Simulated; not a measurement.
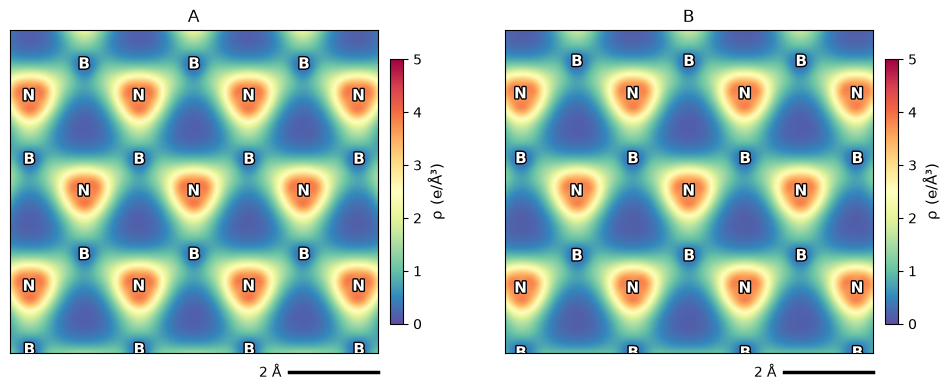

BN. The valence electron density of two cells that differ in size, on the (101) plane of each (indices in the axes of the calculation cell), at one length scale and on one colour scale; one has 9.1 and the other 9.7 Å³ an atom.

All numbers below come from Kohn-Sham DFT of a periodic cell, LDA, built-in PAW.

In a PAW calculation such maps are meaningful between the atoms, not at the nuclei.

The larger cell:

```yaml
crystal:
  lattice:
    - [0.00000, 3.51846, 2.18044]
    - [1.25992, 0.00000, 2.18044]
    - [1.25992, 3.51846, 0.00000]
  atoms:
    - { symbol: N, position: [0.66665, 0.66665, 0.33335] }
    - { symbol: B, position: [0.00005, 0.00005, 0.99995] }
```

The smaller cell: a = 4.057 Å, b = 2.468 Å, c = 3.662 Å, α = 80.29°, β = 36.85°, γ = 62.86°.

Which panel shows the smaller cell, and what does the compression change?

Panel A is the smaller cell, by 6 % in volume. From the larger cell to the smaller, the shortest B–N contact goes from 1.45 to 1.43 Å, and the density at its midpoint from 1.8 to 1.9 e/Å³; the pressure goes from −8 to 6 GPa.

Of two timed runs behind this (LDA single point; inputs of 2 atoms), the shorter took 4.7 s of wall time and the longer 5.3 s, on 2 threads of Intel Xeon at 2.7 GHz. The hosts were shared, so the times are rough. The program was a development build.
